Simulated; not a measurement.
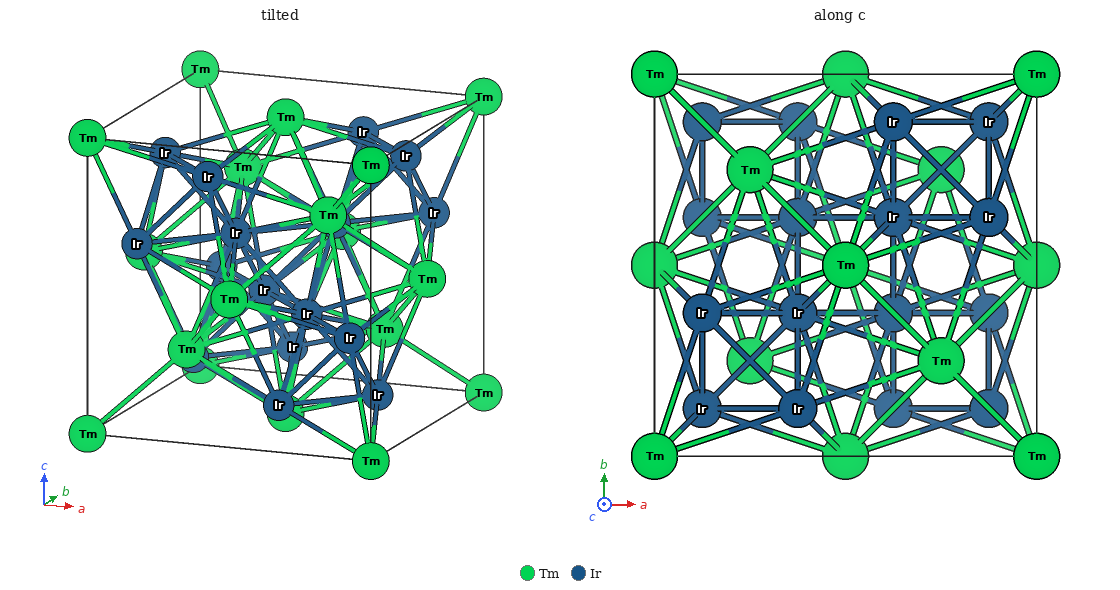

A ball-and-stick rendering, viewed slightly off an axis and along the c axis. Lines trace the edges of the conventional unit cell.

Unit-cell dimensions: a = 7.48 Å, b = 7.48 Å, c = 7.48 Å, α = 90.00°, β = 90.00°, γ = 90.00°.

What is the formula unit?

TmIr2. The cell holds 8 Tm, 16 Ir, counting shared atoms by their share.

State the space group and its number.

Fd-3m (No. 227), with Tm on 8a and Ir on 16d.

What is the topology of the bonding, in broad terms?

The bonds build a three-dimensional framework.

The structure comes from a structure as deposited in the Crystallography Open Database. Earlier steps of the study may have refined or changed the cell and positions. It went into a calculation with the program.

At this level of theory the cell isn't at rest (compressed, at 6 GPa), so its distances can differ from those at equilibrium, the more so the softer the solid.

The run behind this (6 atoms in its input) took 2 min (wall time) on 2 threads (processor not recorded). The program was a development build.
